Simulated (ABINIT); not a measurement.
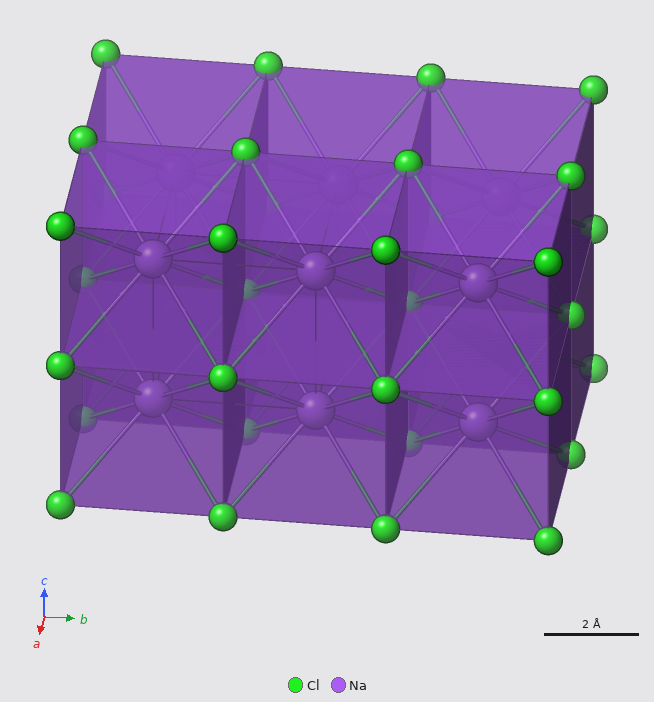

The input geometry (polyhedral view of the cell of the calculation, repeated 1 × 2 × 1, seen at an oblique angle; polyhedra are completed across the faces of the cell).

NaCl: band-structure run (part 1 of 3)

System: NaCl (Pm-3m, 2 atoms in the cell).
Method: Kohn-Sham DFT of a periodic cell, AM05, JTH PAW PBE v2.0, no spin polarisation (ABINIT 10.8.3).

The structure derives from a Materials Project entry.

### What the program printed
```
.Version 10.8.3 of ABINIT
 DATASET    1 : space group Pm -3 m (#221); Bravais cP (primitive cubic)
================================================================================
 Values of the parameters that define the memory need for DATASET  1.
     intxc =       0    ionmov =       0      iscf =      17    lmnmax =       8
     lnmax =       4     mgfft =      40  mpssoang =       2    mqgrid =    3001
     natom =       2  nloc_mem =       2    nspden =       1   nspinor =       1
    nsppol =       1      nsym =      48    n1xccc =       1    ntypat =       2
    occopt =       3   xclevel =       2
       mpw =        4204          nfft =       64000          nkpt =          35
 PAW method is used; the additional fine FFT grid is defined by:
   mgfftf=        50    nfftf =    125000
================================================================================
================================================================================

 DATASET    2 : space group Pm -3 m (#221); Bravais cP (primitive cubic)
================================================================================
 Values of the parameters that define the memory need for DATASET  2.
     intxc =       0    ionmov =       0      iscf =      -2    lmnmax =       8
     lnmax =       4     mgfft =      40  mpssoang =       2    mqgrid =    3001
     natom =       2  nloc_mem =       2    nspden =       1   nspinor =       1
    nsppol =       1      nsym =      48    n1xccc =       1    ntypat =       2
    occopt =       3   xclevel =       2
       mpw =        4206          nfft =       64000          nkpt =          39
 PAW method is used; the additional fine FFT grid is defined by:
   mgfftf=        50    nfftf =    125000
================================================================================
================================================================================

--------------------------------------------------------------------------------
------------- Echo of variables that govern the present computation ------------
--------------------------------------------------------------------------------
 -outvars: echo values of preprocessed input variables --------
            acell      6.6181799364E+00  6.6181799364E+00  6.6181799364E+00 Bohr
              amu      3.54527000E+01  2.29897680E+01
             ecut      4.50000000E+01 Hartree
           enunit           1
           getden1          0
           getden2          1
             iscf1         17
             iscf2         -2
              ixc     -120135
           jdtset        1    2
           kptopt1          1
           kptopt2         -5
         kptrlatt        8    0    0      0    8    0      0    0    8
          kptrlen1     5.29454395E+01
          kptrlen2     3.00000000E+01
            natom           2
            nband1         12
            nband2         16
           nbdbuf1          0
           nbdbuf2          2
           ndtset           2
           ndivsm1          0
           ndivsm2          6
            ngfft          40      40      40
          ngfftdg          50      50      50
             nkpt1         35
             nkpt2         39
            nstep         100
             nsym          48
           ntypat           2
           occopt           3
        pawecutdg      6.75000000E+01 Hartree
         pawxcdev           0
        prtebands           0
           prteig1          0
           prteig2          1
            prtwf           0
           shiftk1     0.00000000E+00  0.00000000E+00  0.00000000E+00
           shiftk2     5.00000000E-01  5.00000000E-01  5.00000000E-01
          spgroup         221
           tolvrs1     1.00000000E-09
           tolvrs2     0.00000000E+00
           tolwfr1     0.00000000E+00
           tolwfr2     1.00000000E-12
           tsmear      1.83746611E-03 Hartree
            typat      1  2
           useylm           1
           xangst      1.7510949988E+00  1.7510949988E+00  1.7510949988E+00
                       0.0000000000E+00  0.0000000000E+00  0.0000000000E+00
            xcart      3.3090899682E+00  3.3090899682E+00  3.3090899682E+00
                       0.0000000000E+00  0.0000000000E+00  0.0000000000E+00
             xred      5.0000000000E-01  5.0000000000E-01  5.0000000000E-01
                       0.0000000000E+00  0.0000000000E+00  0.0000000000E+00
            znucl       17.00000   11.00000

================================================================================

 chkinp: Checking input parameters for consistency, jdtset=   1.

 chkinp: Checking input parameters for consistency, jdtset=   2.

================================================================================
== DATASET  1 ==================================================================

--- !DatasetInfo
iteration_state: {dtset: 1, }
dimensions: {natom: 2, nkpt: 35, mband: 12, nsppol: 1, nspinor: 1, nspden: 1, mpw: 4204, }
cutoff_energies: {ecut:  45.0, pawecutdg:  67.5, }
electrons: {nelect:   1.60000000E+01, charge:   0.00000000E+00, occopt:   3.00000000E+00, tsmear:   1.83746611E-03, }
meta: {optdriver: 0, ionmov: 0, optcell: 0, iscf: 17, paral_kgb: 0, }
...

 Real(R)+Recip(G) space primitive vectors, cartesian coordinates (Bohr,Bohr^-1):
 R(1)=  6.6181799  0.0000000  0.0000000  G(1)=  0.1510989  0.0000000  0.0000000
 R(2)=  0.0000000  6.6181799  0.0000000  G(2)=  0.0000000  0.1510989  0.0000000
 R(3)=  0.0000000  0.0000000  6.6181799  G(3)=  0.0000000  0.0000000  0.1510989
 Unit cell volume ucvol=  2.8987830E+02 bohr^3
 Angles (23,13,12)=  9.00000000E+01  9.00000000E+01  9.00000000E+01 degrees

 Coarse grid specifications (used for wave-functions):

 getcut: wavevector=  0.0000  0.0000  0.0000  ngfft=  40  40  40
         ecut(hartree)=     45.000   => boxcut(ratio)=   2.00147

 Fine grid specifications (used for densities):

 getcut: wavevector=  0.0000  0.0000  0.0000  ngfft=  50  50  50
         ecut(hartree)=     67.500   => boxcut(ratio)=   2.04275

--- Pseudopotential description ------------------------------------------------
- pspini: atom type   1  psp file is ./Cl.GGA_PBE-JTH.xml
 Pseudopotential format is: paw10
 basis_size (lnmax)=  4 (lmn_size=  8), orbitals=   0   0   1   1
 Spheres core radius: rc_sph= 1.80364889
 Shapefunction is SIN type: shapef(r)=[sin(pi*r/rshp)/(pi*r/rshp)]**2
 Radius for shape functions =  1.25423680
 Compensation charge density is not taken into account in XC energy/potential

- pspini: atom type   2  psp file is ./Na.GGA_PBE-JTH.xml
 Pseudopotential format is: paw10
 basis_size (lnmax)=  4 (lmn_size=  8), orbitals=   0   0   1   1
 Spheres core radius: rc_sph= 1.60198715
 Shapefunction is SIN type: shapef(r)=[sin(pi*r/rshp)/(pi*r/rshp)]**2
 Radius for shape functions =  1.40530451
 Compensation charge density is not taken into account in XC energy/potential

   3.64932411E+02                                ecore*ucvol(ha*bohr**3)
--------------------------------------------------------------------------------

================================================================================

--- !BeginCycle
iteration_state: {dtset: 1, }
solver: {iscf: 17, nstep: 100, nline: 4, wfoptalg: 10, }
tolerances: {tolvrs: 1.00E-09, }
...

     iter   Etot(hartree)      deltaE(h)  residm     nres2
 ETOT  1  -63.047769102149    -6.305E+01 2.901E-01 2.313E+00
 ETOT  2  -63.131874613163    -8.411E-02 2.192E-02 6.444E-01
 ETOT  3  -63.131419891667     4.547E-04 6.397E-03 1.955E-01
 ETOT  4  -63.131416856541     3.035E-06 1.419E-03 1.963E-02
 ETOT  5  -63.131465231931    -4.838E-05 7.902E-04 1.382E-03
 ETOT  6  -63.131474108759    -8.877E-06 1.370E-04 2.652E-05
 ETOT  7  -63.131474383041    -2.743E-07 7.045E-05 6.304E-07
 ETOT  8  -63.131474383664    -6.238E-10 7.703E-05 5.042E-08
 ETOT  9  -63.131474383872    -2.072E-10 2.583E-05 4.868E-09
 ETOT 10  -63.131474383861     1.051E-11 5.526E-05 1.045E-10

 At SCF step   10       nres2   =  1.05E-10 < tolvrs=  1.00E-09 =>converged.

 Cartesian components of stress tensor (hartree/bohr^3)
  sigma(1 1)=  8.10081750E-06  sigma(3 2)=  0.00000000E+00
  sigma(2 2)=  8.10081750E-06  sigma(3 1)=  0.00000000E+00
  sigma(3 3)=  8.10081750E-06  sigma(2 1)=  0.00000000E+00

--- !ResultsGS
iteration_state: {dtset: 1, }
comment   : Summary of ground state results
lattice_vectors:
- [  6.6181799,   0.0000000,   0.0000000, ]
- [  0.0000000,   6.6181799,   0.0000000, ]
- [  0.0000000,   0.0000000,   6.6181799, ]
lattice_lengths: [   6.61818,    6.61818,    6.61818, ]
lattice_angles: [ 90.000,  90.000,  90.000, ] # degrees, (23, 13, 12)
lattice_volume:   2.8987830E+02
convergence: {deltae:  1.051E-11, res2:  1.045E-10, residm:  5.526E-05, diffor: null, }
etotal    :  -6.31314744E+01
entropy   :   0.00000000E+00
fermie    :   9.06947645E-02
cartesian_stress_tensor: # hartree/bohr^3
- [  8.10081750E-06,   0.00000000E+00,   0.00000000E+00, ]
- [  0.00000000E+00,   8.10081750E-06,   0.00000000E+00, ]
- [  0.00000000E+00,   0.00000000E+00,   8.10081750E-06, ]
pressure_GPa:  -2.3833E-01
xred      :
- [  5.0000E-01,   5.0000E-01,   5.0000E-01, Cl]
- [  0.0000E+00,   0.0000E+00,   0.0000E+00, Na]
cartesian_forces: # hartree/bohr
- [ -0.00000000E+00,  -0.00000000E+00,  -0.00000000E+00, ]
- [ -0.00000000E+00,  -0.00000000E+00,  -0.00000000E+00, ]
force_length_stats: {min:   0.00000000E+00, max:   0.00000000E+00, mean:   0.00000000E+00, }
...

 Integrated electronic density in atomic spheres:
 ------------------------------------------------
 Atom  Sphere_radius  Integrated_density
    1        1.80365          4.36389782
    2        1.60199          7.61517522

================================================================================

 ----iterations are completed or convergence reached----

 Mean square residual over all n,k,spin=   27.220E-08; max=  55.260E-06
 reduced coordinates (array xred) for    2 atoms
       0.500000000000      0.500000000000      0.500000000000
       0.000000000000      0.000000000000      0.000000000000
 rms dE/dt=  0.0000E+00; max dE/dt=  0.0000E+00; dE/dt below (all hartree)
    1       0.000000000000      0.000000000000      0.000000000000
    2       0.000000000000      0.000000000000      0.000000000000

 cartesian coordinates (angstrom) at end:
    1      1.75109499881121     1.75109499881121     1.75109499881121
    2      0.00000000000000     0.00000000000000     0.00000000000000

 cartesian forces (hartree/bohr) at end:
    1     -0.00000000000000    -0.00000000000000    -0.00000000000000
    2     -0.00000000000000    -0.00000000000000    -0.00000000000000
 frms,max,avg= 0.0000000E+00 0.0000000E+00   0.000E+00  0.000E+00  0.000E+00 h/b

 cartesian forces (eV/Angstrom) at end:
    1     -0.00000000000000    -0.00000000000000    -0.00000000000000
    2     -0.00000000000000    -0.00000000000000    -0.00000000000000
 frms,max,avg= 0.0000000E+00 0.0000000E+00   0.000E+00  0.000E+00  0.000E+00 e/A
 length scales=  6.618179936400  6.618179936400  6.618179936400 bohr
              =  3.502189997622  3.502189997622  3.502189997622 angstroms
 Fermi (or HOMO) energy (eV) =   2.46793   Average Vxc (eV)=  -8.36915
 Eigenvalues (   eV  ) for nkpt=  35  k points:
 kpt#   1, nband= 12, wtk=  0.00195, kpt=  0.0000  0.0000  0.0000 (reduced coord)
 -49.49045  -21.68604  -21.68604  -21.68604  -13.00261   -0.17285   -0.17285   -0.17285
   4.33449    8.84163    8.84163   15.93624
 prteigrs : prtvol=0 or 1, do not print more k-points.

--- !EnergyTerms
iteration_state     : {dtset: 1, }
comment             : Components of total free energy in Hartree
kinetic             :  1.55615625523761E+01
hartree             :  1.84415023013679E+01
xc                  : -7.26516530765525E+00
Ewald energy        : -3.55001381853943E+01
psp_core            :  1.25891591627537E+00
local_psp           : -4.40185909354496E+01
PAW spherical_terms : -1.16095623598984E+01
internal            : -6.31314760183781E+01
'-kT*entropy'       :  1.25327081198538E-15
total_energy        : -6.31314760183781E+01
total_energy_eV     : -1.71789497821497E+03
...

--- !EnergyTermsDC
iteration_state     : {dtset: 1, }
comment             : '"Double-counting" decomposition of free energy'
band_energy         : -9.57507609748157E+00
Ewald energy        : -3.55001381853943E+01
psp_core            :  1.25891591627537E+00
xc_dc               : -1.73924485300435E+01
PAW spherical_terms : -1.92272748721705E+00
internal            : -6.31314743838611E+01
'-kT*entropy'       :  1.25327081198538E-15
total_energy_dc     : -6.31314743838611E+01
total_energy_dc_eV  : -1.71789493373750E+03
...

--- !EnergyTermsWithPAWCore
iteration_state     : {dtset: 1, }
comment             : 'Components of total free energy, including PAW core contributions'
Total energy        : -6.22231540069695E+02
Total energy DC     : -6.22231538435178E+02
Total energy (eV)   : -1.69317827712681E+04
Total energy DC (eV): -1.69317827267906E+04
...

 Cartesian components of stress tensor (hartree/bohr^3)
  sigma(1 1)=  8.10081750E-06  sigma(3 2)=  0.00000000E+00
  sigma(2 2)=  8.10081750E-06  sigma(3 1)=  0.00000000E+00
  sigma(3 3)=  8.10081750E-06  sigma(2 1)=  0.00000000E+00

-Cartesian components of stress tensor (GPa)         [Pressure= -2.3833E-01 GPa]
- sigma(1 1)=  2.38334279E-01  sigma(3 2)=  0.00000000E+00
- sigma(2 2)=  2.38334279E-01  sigma(3 1)=  0.00000000E+00
- sigma(3 3)=  2.38334279E-01  sigma(2 1)=  0.00000000E+00

================================================================================
== DATASET  2 ==================================================================

--- !DatasetInfo
iteration_state: {dtset: 2, }
dimensions: {natom: 2, nkpt: 39, mband: 16, nsppol: 1, nspinor: 1, nspden: 1, mpw: 4206, }
cutoff_energies: {ecut:  45.0, pawecutdg:  67.5, }
electrons: {nelect:   1.60000000E+01, charge:   0.00000000E+00, occopt:   3.00000000E+00, tsmear:   1.83746611E-03, }
meta: {optdriver: 0, ionmov: 0, optcell: 0, iscf: -2, paral_kgb: 0, }
...

 mkfilename : getden/=0, take file _DEN from output of DATASET   1.

 Real(R)+Recip(G) space primitive vectors, cartesian coordinates (Bohr,Bohr^-1):
 R(1)=  6.6181799  0.0000000  0.0000000  G(1)=  0.1510989  0.0000000  0.0000000
 R(2)=  0.0000000  6.6181799  0.0000000  G(2)=  0.0000000  0.1510989  0.0000000
 R(3)=  0.0000000  0.0000000  6.6181799  G(3)=  0.0000000  0.0000000  0.1510989
 Unit cell volume ucvol=  2.8987830E+02 bohr^3
 Angles (23,13,12)=  9.00000000E+01  9.00000000E+01  9.00000000E+01 degrees

 Coarse grid specifications (used for wave-functions):

 getcut: wavevector=  0.0000  0.0000  0.0000  ngfft=  40  40  40
         ecut(hartree)=     45.000   => boxcut(ratio)=   2.00147

 Fine grid specifications (used for densities):

 getcut: wavevector=  0.0000  0.0000  0.0000  ngfft=  50  50  50
         ecut(hartree)=     67.500   => boxcut(ratio)=   2.04275
--------------------------------------------------------------------------------
```

Run time: the AM05 band structure behind this (2 atoms in its input) took 73 s (wall time) on one thread of Arm Neoverse V1. Launch command: `abinit run.abi > log 2>&1`. The host was shared with other jobs.
